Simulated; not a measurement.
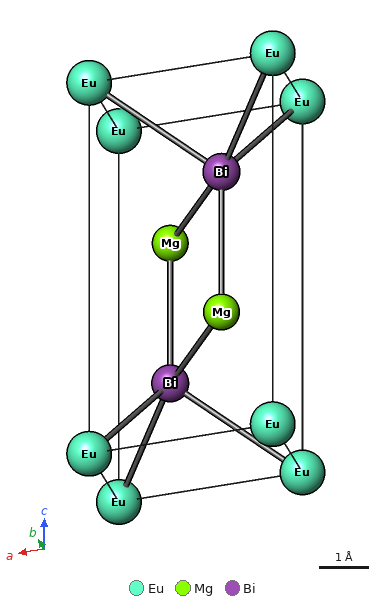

This ball-and-stick model is shown from a general direction. The wireframe shows the conventional unit cell.

Bonds shown: Bi–Eu up to 4.27 Å, Bi–Mg up to 3.69 Å (cut-off distances).

Work out the formula from the picture.

Answer. EuMg$_{2}$Bi$_{2}$. The cell holds 1 Eu, 2 Mg, 2 Bi, counting shared atoms by their share.

Lattice type?

Answer. Primitive hexagonal lattice; the crystal system is trigonal.

Space group?

Answer. P-3m1 (No. 164), with Eu on 1a, Mg on 2d and Bi on 2d.

To which structure type does it belong?

Answer. CaAl₂Si₂ type.

The cell started as a measured structure from the Crystallography Open Database. Earlier steps of the study, as a rule a relaxation of our own, may have changed the cell and positions, so they can lie some per cent off the listed ones. It was run through an electronic-structure code as a DFT input.

Time and hardware: the PBEsol single point behind this (5 atoms in its input) took 3.9 s on 8 threads of Arm Neoverse V2, with a peak memory of 0.75 GiB. The host was shared, so the time is rough. The program was a development build.
